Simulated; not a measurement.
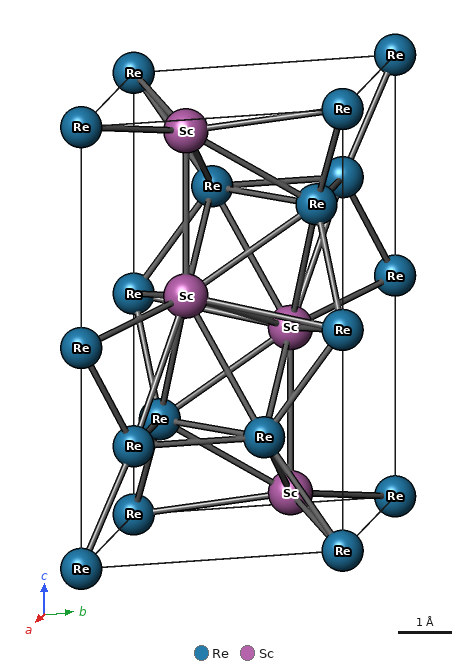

Drawn in the ball-and-stick manner and seen slightly off an axis. Thin lines show the simulation cell, with boundary atoms drawn in all their periodic places.

```
CELL_PARAMETERS angstrom
5.24277 0.00000 0.00000
-2.62139 4.54038 0.00000
0.00000 0.00000 8.54599
ATOMIC_POSITIONS crystal
Re 0.00000 0.00000 0.00000
Re 0.00000 0.00000 0.50000
Sc 0.33330 0.66670 0.06300
Sc 0.66660 0.33330 0.56300
Sc 0.33330 0.66670 0.43700
Sc 0.66670 0.33340 0.93700
Re 0.83300 0.66600 0.25000
Re 0.16700 0.83300 0.75000
Re 0.33400 0.16700 0.25000
Re 0.16700 0.33400 0.75000
Re 0.83300 0.16700 0.25000
Re 0.66600 0.83300 0.75000
```

Electronic-structure method: DFT, PAW plane waves, r2SCAN. Parameters: plane-wave cutoff 500 eV, 8×8×4 k-mesh, Fermi-Dirac smearing of 0.1 eV, no spin polarisation.

Q: What are the atomic charges by Bader's partition?

A: Sc +1.60 e; Re -0.81 to -0.75 e.

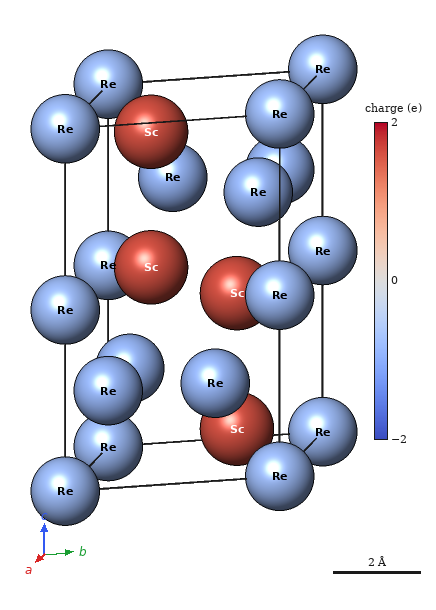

The atoms coloured by those charges.

About the cell: it is a structure as deposited in the Crystallography Open Database, scaled to 98.4 % of the listed volume, and it is unrelaxed. The program was used for an electronic-structure calculation on it.

At this level of theory the cell isn't at rest (force components up to 1.8 eV/Å), so its distances can differ from those at equilibrium, the more so the softer the solid.

The run behind this (12 atoms in its input) took 2.2 min on one thread (processor not recorded). The program was a development build.
